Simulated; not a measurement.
**Geometry relaxation, with input and output: Ta7FeN8 (part 2 of 2)**

The same run, continued: Ta7FeN8 (defect cell, 16 atoms in the cell); DFT PBE, scalar-relativistic, plane waves, PAW, spin-polarised; cutoff 420 eV, 5×5×5 k-mesh, Gaussian smearing of 0.1 eV, collinear spins. The structure derives from an entry of the Crystallography Open Database. It belongs to a series of runs on one base structure; here: Fe on a Ta site (b), charge +0, atoms relaxed at the host's cell.

## Output, continued
```
--- Forces (eV/Å), atoms counted from 1 ---
  atom   1  Fe     0.00000000     0.00000000    -0.00000000
  atom   2  Ta     0.00000000    -0.00000000    -0.00000000
  atom   3  Ta     0.00000000    -0.00000000    -0.00000000
  atom   4  Ta     0.00000000    -0.00000000     0.00000000
  atom   5  Ta     0.00000000    -0.00000000    -0.00000000
  atom   6  Ta     0.00000000    -0.00000000     0.00000000
  atom   7  Ta     0.00000000     0.00000000    -0.00000000
  atom   8  Ta     0.00000000    -0.00000000     0.00000000
  atom   9  N      0.00030373    -0.00000000    -0.00000000
  atom  10  N     -0.00000000    -0.00030373     0.00000000
  atom  11  N      0.00000000     0.00000000     0.00000000
  atom  12  N      0.00000000     0.00000000    -0.00030373
  atom  13  N      0.00000000    -0.00000000     0.00030373
  atom  14  N      0.00000000     0.00000000    -0.00000000
  atom  15  N      0.00000000     0.00030373     0.00000000
  atom  16  N     -0.00030373     0.00000000     0.00000000
  max |Σ_I F_I| component: 1.06e-17 eV/Å
--- Band table (eV; the first three rows and the last of 20) ---
  k-point 0 ↑: bands = ["-68.9393", "-49.1394", "-49.1031", "-49.1031", "-49.1031", "-49.0859", "-49.0859", "-48.7733", "-35.0306", "-35.0306", "-35.0306", "-16.2093", "-16.0934", "-16.0934", "-16.0934", "-15.9368", "-15.9368", "-15.9368", "-15.6546", "-15.6546", "-15.6546", "-15.5063", "-15.5063", "-15.5063", "-15.4781", "-15.4781", "-15.4576", "-15.4576", "-15.4576", "-15.2767", "-15.2767", "-15.2767", "1.9282", "3.0026", "3.4211", "3.4211", "4.5507", "4.8424", "4.8424", "4.8424", "10.4308", "10.4308", "10.4308", "10.5101", "13.0652", "13.0652", "13.0652", "13.1695", "13.1695", "13.1695", "13.6615", "13.6615", "13.8270", "13.8270", "13.8270", "15.2766", "15.2766", "15.2766", "15.8043", "15.8043", "15.8043", "16.1629", "16.1629", "16.1629", "16.9372", "16.9372", "16.9372", "17.6124", "17.6124", "17.6124", "18.2419", "18.2419", "19.4841", "19.4841", "19.4841", "21.1554", "21.1554", "21.8041", "22.2851", "22.2851", "22.2851", "22.3807", "22.3807", "22.3807", "22.4200", "22.4200", "22.5439", "22.6468", "23.4076", "23.4076", "23.4076", "23.8770"]
  k-point 1 ↑: bands = ["-68.9393", "-49.1359", "-49.1065", "-49.1015", "-49.1015", "-49.0876", "-49.0876", "-48.7736", "-35.0306", "-35.0306", "-35.0306", "-16.1664", "-16.0595", "-16.0595", "-16.0506", "-15.9372", "-15.9020", "-15.9020", "-15.6735", "-15.6735", "-15.6378", "-15.5519", "-15.5139", "-15.5139", "-15.5079", "-15.5079", "-15.4751", "-15.4689", "-15.4689", "-15.3292", "-15.2843", "-15.2843", "2.1462", "3.1415", "3.5352", "3.5352", "4.2899", "4.5607", "4.6910", "4.6910", "10.7689", "10.7689", "10.7956", "10.9700", "13.1729", "13.2614", "13.2614", "13.3054", "13.3054", "13.3840", "13.5707", "13.5707", "13.5950", "13.8049", "13.8049", "14.5557", "14.6943", "14.6943", "15.5167", "15.5167", "15.7504", "15.7894", "16.1285", "16.1285", "16.4667", "16.5964", "16.5964", "17.7967", "17.7967", "17.9434", "18.6784", "18.6784", "19.5818", "19.6172", "19.6172", "21.3073", "21.3073", "21.3104", "21.8045", "21.8527", "21.8527", "22.1731", "22.1731", "22.4043", "22.4522", "22.4522", "22.6947", "23.0907", "23.1584", "23.2292", "23.2292", "23.6555"]
  k-point 2 ↑: bands = ["-68.9393", "-49.1267", "-49.1154", "-49.0972", "-49.0972", "-49.0919", "-49.0919", "-48.7739", "-35.0306", "-35.0306", "-35.0306", "-16.0773", "-16.0112", "-15.9883", "-15.9883", "-15.8643", "-15.8284", "-15.8284", "-15.7070", "-15.7070", "-15.6840", "-15.6188", "-15.6188", "-15.5974", "-15.5166", "-15.5018", "-15.5018", "-15.4798", "-15.4798", "-15.4191", "-15.2965", "-15.2965", "2.7417", "3.4982", "3.5858", "3.8269", "3.8269", "4.0482", "4.3424", "4.3424", "11.6261", "11.6697", "11.6697", "12.2482", "12.7655", "12.8318", "12.8318", "13.4620", "13.5245", "13.5245", "13.7310", "13.8702", "13.8702", "13.9486", "13.9486", "13.9905", "14.1391", "14.2378", "14.2378", "14.7228", "14.7228", "14.8661", "15.0246", "15.0246", "17.2192", "17.3321", "17.3321", "18.2577", "18.2577", "18.3476", "19.0279", "19.0279", "19.4100", "19.5179", "19.5179", "20.0267", "20.1776", "20.1776", "21.0792", "21.6406", "21.6406", "22.7317", "22.7317", "22.7390", "23.0613", "23.0924", "23.0924", "23.1843", "23.1843", "23.2126", "23.5176", "23.5176"]
  k-point 9 ↓: bands = ["-65.3485", "-49.1025", "-49.0952", "-49.0856", "-49.0828", "-49.0757", "-49.0713", "-48.6315", "-31.5260", "-31.5260", "-31.5259", "-15.9665", "-15.9236", "-15.9044", "-15.8505", "-15.8316", "-15.7926", "-15.7661", "-15.7383", "-15.7128", "-15.6754", "-15.6456", "-15.6078", "-15.5537", "-15.5402", "-15.5184", "-15.4828", "-15.4747", "-15.4666", "-15.2097", "-15.1801", "-15.1526", "3.0840", "3.5483", "3.6166", "3.8365", "3.9015", "4.0823", "4.2085", "4.4344", "11.8314", "11.9499", "12.2710", "12.2734", "12.3748", "12.6447", "12.8024", "13.1001", "13.6462", "13.7064", "13.7812", "13.8329", "13.9230", "13.9278", "14.0226", "14.0443", "14.3287", "14.5545", "14.5733", "14.6635", "14.8604", "14.9631", "15.3182", "15.3334", "17.7703", "18.5365", "18.9260", "19.2480", "19.4618", "19.6067", "20.3035", "20.6354", "20.6681", "20.8908", "20.9080", "21.1292", "21.2929", "21.3130", "21.5260", "21.6190", "21.7065", "21.7233", "21.9849", "22.1806", "22.3006", "22.5470", "22.6031", "22.8597", "23.0167", "23.0241", "23.3194", "23.4161"]
--- Relaxed structure (3 steps of the walk, 3 accepted, 0 SCFs on fresh bases) ---
  F+E_penalty+E_count = -77090.40269054 eV   max|allowed force component| = 3.037e-4 eV/Å
  atoms:
    - { symbol: Fe, position: [0.25, 0.75, 0.25] }
    - { symbol: Ta, position: [0.25, 0.25, 0.25] }
    - { symbol: Ta, position: [0.75, 0.75, 0.25] }
    - { symbol: Ta, position: [0.75, 0.25, 0.25] }
    - { symbol: Ta, position: [0.25, 0.75, 0.75] }
    - { symbol: Ta, position: [0.25, 0.25, 0.75] }
    - { symbol: Ta, position: [0.75, 0.75, 0.75] }
    - { symbol: Ta, position: [0.75, 0.25, 0.75] }
    - { symbol: N, position: [0.001867730292843428, -0.001867730292843428, 0.49813226970715657] }
    - { symbol: N, position: [0.001867730292843428, 0.5018677302928434, 0.49813226970715657] }
    - { symbol: N, position: [0.5, 0.0, 0.5] }
    - { symbol: N, position: [0.4981322697071565, 0.5018677302928435, 0.4981322697071565] }
    - { symbol: N, position: [0.0018677302928434836, -0.0018677302928434836, 1.0018677302928434] }
    - { symbol: N, position: [0.0, 0.5, 1.0] }
    - { symbol: N, position: [0.49813226970715657, -0.0018677302928433726, 1.0018677302928434] }
    - { symbol: N, position: [0.4981322697071565, 0.5018677302928434, 1.0018677302928434] }
--- Löwdin populations: 16 sites ---
  site symbol       q [e]    m [muB]
     0     Fe     15.0607     3.0721
     1     Ta     12.1568     0.0462
     2     Ta     12.1568     0.0462
     3     Ta     12.1568     0.0462
     4     Ta     12.1568     0.0462
     5     Ta     12.1568     0.0462
     6     Ta     12.1568     0.0462
     7     Ta     12.2377     0.3842
     8      N      5.7800     0.0457
     9      N      5.7800     0.0457
    10      N      5.7183    -0.0036
    11      N      5.7800     0.0457
    12      N      5.7800     0.0457
    13      N      5.7183    -0.0036
    14      N      5.7800     0.0457
    15      N      5.7800     0.0457
  spilling = 0.004382 (of n_electrons = 147.000000)
```

## Trajectory as extended XYZ (Å, eV, eV/Å), 3 frames, from step=1 to step=3
```
16
Lattice="0.0000 4.4173 -4.4173 4.4173 4.4173 0.0000 4.4173 0.0000 -4.4173" Properties=species:S:1:pos:R:3:forces:R:3 step=1 energy=-77090.39291
Fe    4.4173    4.4173   -2.2086    0.0000   0.0000   0.0000
Ta    2.2086    2.2086   -2.2086    0.0000   0.0000   0.0000
Ta    4.4173    6.6259   -4.4173    0.0000   0.0000   0.0000
Ta    2.2086    4.4173   -4.4173    0.0000   0.0000   0.0000
Ta    6.6259    4.4173   -4.4173    0.0000   0.0000   0.0000
Ta    4.4173    2.2086   -4.4173    0.0000   0.0000   0.0000
Ta    6.6259    6.6259   -6.6259    0.0000   0.0000   0.0000
Ta    4.4173    4.4173   -6.6259    0.0000   0.0000   0.0000
N     2.2086    0.0000   -2.2086   -0.1996   0.0000   0.0000
N     4.4173    2.2086   -2.2086    0.0000   0.1996   0.0000
N     2.2086    2.2086   -4.4173    0.0000   0.0000   0.0000
N     4.4173    4.4173   -4.4173    0.0000   0.0000   0.1996
N     4.4173    0.0000   -4.4173    0.0000   0.0000  -0.1996
N     6.6259    2.2086   -4.4173    0.0000   0.0000   0.0000
N     4.4173    2.2086   -6.6259    0.0000  -0.1996   0.0000
N     6.6259    4.4173   -6.6259    0.1996   0.0000   0.0000
16
Lattice="0.0000 4.4173 -4.4173 4.4173 4.4173 0.0000 4.4173 0.0000 -4.4173" Properties=species:S:1:pos:R:3:forces:R:3 step=2 energy=-77090.40097
Fe    4.4173    4.4173   -2.2086    0.0000   0.0000   0.0000
Ta    2.2086    2.2086   -2.2086    0.0000   0.0000   0.0000
Ta    4.4173    6.6259   -4.4173    0.0000   0.0000   0.0000
Ta    2.2086    4.4173   -4.4173    0.0000   0.0000   0.0000
Ta    6.6259    4.4173   -4.4173    0.0000   0.0000   0.0000
Ta    4.4173    2.2086   -4.4173    0.0000   0.0000   0.0000
Ta    6.6259    6.6259   -6.6259    0.0000   0.0000   0.0000
Ta    4.4173    4.4173   -6.6259    0.0000   0.0000   0.0000
N     2.1991    0.0000   -2.2086   -0.0827   0.0000   0.0000
N     4.4173    2.2182   -2.2086    0.0000   0.0827   0.0000
N     2.2086    2.2086   -4.4173    0.0000   0.0000   0.0000
N     4.4173    4.4173   -4.4077    0.0000   0.0000   0.0827
N     4.4173    0.0000   -4.4268    0.0000   0.0000  -0.0827
N     6.6259    2.2086   -4.4173    0.0000   0.0000   0.0000
N     4.4173    2.1991   -6.6259    0.0000  -0.0827   0.0000
N     6.6354    4.4173   -6.6259    0.0827   0.0000   0.0000
16
Lattice="0.0000 4.4173 -4.4173 4.4173 4.4173 0.0000 4.4173 0.0000 -4.4173" Properties=species:S:1:pos:R:3:forces:R:3 step=3 energy=-77090.40269
Fe    4.4173    4.4173   -2.2086    0.0000   0.0000   0.0000
Ta    2.2086    2.2086   -2.2086    0.0000   0.0000   0.0000
Ta    4.4173    6.6259   -4.4173    0.0000   0.0000   0.0000
Ta    2.2086    4.4173   -4.4173    0.0000   0.0000   0.0000
Ta    6.6259    4.4173   -4.4173    0.0000   0.0000   0.0000
Ta    4.4173    2.2086   -4.4173    0.0000   0.0000   0.0000
Ta    6.6259    6.6259   -6.6259    0.0000   0.0000   0.0000
Ta    4.4173    4.4173   -6.6259    0.0000   0.0000   0.0000
N     2.1921    0.0000   -2.2086    0.0003   0.0000   0.0000
N     4.4173    2.2251   -2.2086    0.0000  -0.0003   0.0000
N     2.2086    2.2086   -4.4173    0.0000   0.0000   0.0000
N     4.4173    4.4173   -4.4008    0.0000   0.0000  -0.0003
N     4.4173    0.0000   -4.4338    0.0000   0.0000   0.0003
N     6.6259    2.2086   -4.4173    0.0000   0.0000   0.0000
N     4.4173    2.1921   -6.6259    0.0000   0.0003   0.0000
N     6.6424    4.4173   -6.6259   -0.0003   0.0000   0.0000
```

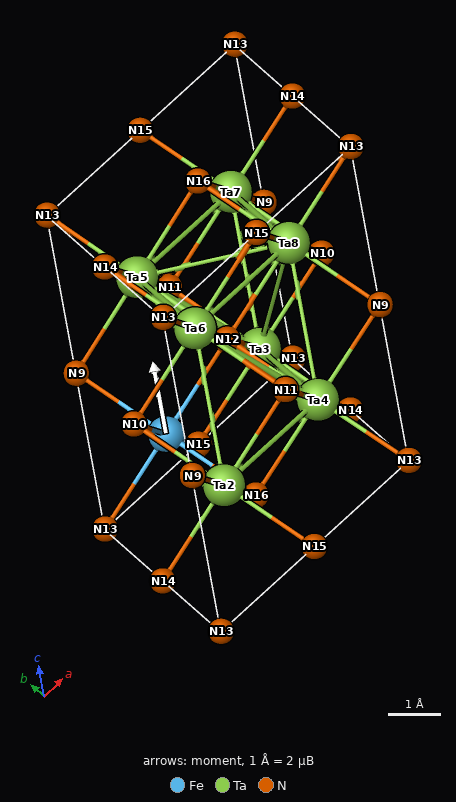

*Magnetic moments of the sites as white arrows (ball-and-stick view of the cell of the calculation, seen slightly off an axis; atoms are numbered from 1 in the order of the input); small moments hardly show. The run is collinear, so the axis drawn is arbitrary.*

Site moments: Fe1 (3.00 μB); Ta8 (0.20 μB). They are counted near the atoms and needn't add up to the moment of the cell.

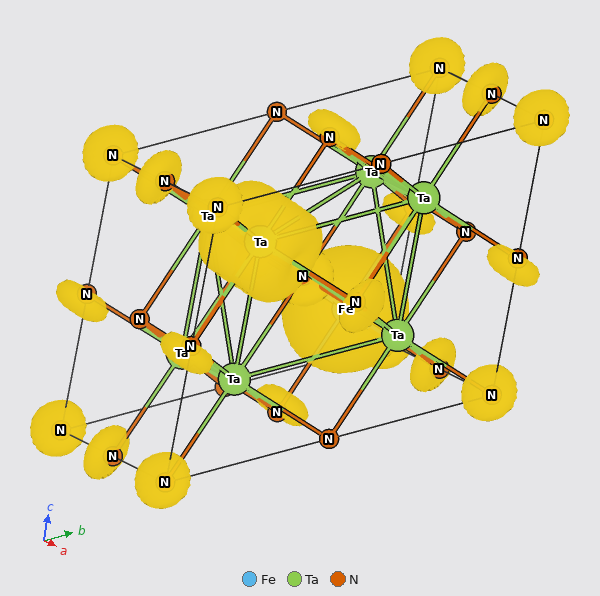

*Isosurface of the spin density (up minus down) at +0.03 e/Å³ (yellow), seen slightly off an axis. Sticks mark near contacts. The outline is the calculation cell.*

The spin density sits on Fe: +3.0 μB in one cell of 16 atoms. The cell of the calculation (16 atoms) carries 4.0 μB net. In a PAW calculation such maps are meaningful between the atoms, not at the nuclei.

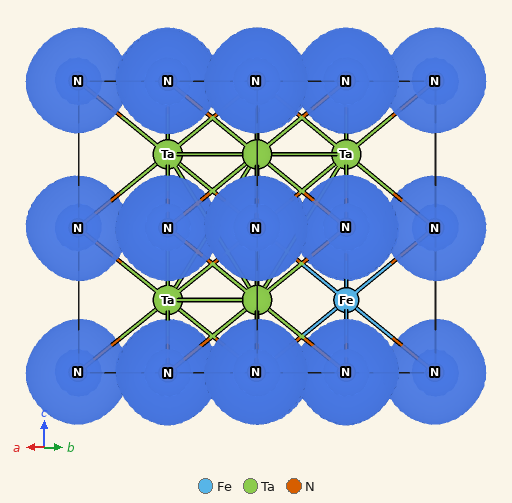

*Isosurface of the electron localisation function at 0.65 (blue), seen along [110]. Core shells and regions of very low density are left out. Sticks mark near contacts. The outline is the calculation cell.*

Profiles from the grid: Fe–N (2.19 Å): the ELF is about 0.15 at the midpoint (no shared pair; the contact is polar). Ta–N (2.21 Å): the ELF is about 0.15 at the midpoint; a polar contact without a shared pair, in a metal.

This output came from the following input.

## The input
```yaml
crystal:
  lattice:
    - [0.0, 4.4172695543, -4.4172695543]
    - [4.4172695543, 4.4172695543, 0.0]
    - [4.4172695543, 0.0, -4.4172695543]
  atoms:
    - { symbol: Fe, position: [0.25, 0.75, 0.25], spin: 4.0 }
    - { symbol: Ta, position: [0.25, 0.25, 0.25] }
    - { symbol: Ta, position: [0.75, 0.75, 0.25] }
    - { symbol: Ta, position: [0.75, 0.25, 0.25] }
    - { symbol: Ta, position: [0.25, 0.75, 0.75] }
    - { symbol: Ta, position: [0.25, 0.25, 0.75] }
    - { symbol: Ta, position: [0.75, 0.75, 0.75] }
    - { symbol: Ta, position: [0.75, 0.25, 0.75] }
    - { symbol: "N", position: [0.0, 0.0, 0.5] }
    - { symbol: "N", position: [0.0, 0.5, 0.5] }
    - { symbol: "N", position: [0.5, 0.0, 0.5] }
    - { symbol: "N", position: [0.5, 0.5, 0.5] }
    - { symbol: "N", position: [0.0, 0.0, 1.0] }
    - { symbol: "N", position: [0.0, 0.5, 1.0] }
    - { symbol: "N", position: [0.5, 0.0, 1.0] }
    - { symbol: "N", position: [0.5, 0.5, 1.0] }
basis:
  ecutwfc: 420
  xc_grid: 2
kpoints:
  mp_grid: { grid: [5, 5, 5], shift: [0.0, 0.0, 0.0] }
hamiltonian:
  xc: pbe
scf:
  occupations: { method: gaussian, width: 0.1 }
output:
  forces: true
  stress: false
  eigenvalues: true
  populations: true
  write_density: true
  write_potential: true
  elf: true
  volumetric_format: npy
magnetization:
  spin_polarized: true
relax:
  adjacent_minimum: "off"
  f_tol: 0.025
  max_steps: 45
```

Launched with:
```bash
dft run input.yaml --threads 4 --pin off --max-ram 10240MiB --backend cpu --events-out ev --progress --plain --runs-dir out
```

## Key numbers

| quantity | value |
| --- | --- |
| outcome | converged |
| electrons treated | 147 |
| free energy | −77090.4027 eV |
| Fermi energy | 20.353 eV |
| gap on the k-point mesh | none (metallic) |
| net moment of the cell | 3.99 μB |
| integrated absolute moment | 4.13 μB |
| final volume | 172.38 Å³ |
| largest force (length of the vector) at the end | under 0.001 eV/Å |
| hardware | 4 threads of AMD EPYC (Zen 5), 32 GiB of memory available, shared host |
| wall time | 10 s (CPU time 37 s) |
| peak memory | 0.92 GiB |

## Notes

Spin–orbit coupling is left out, which matters for Ta.
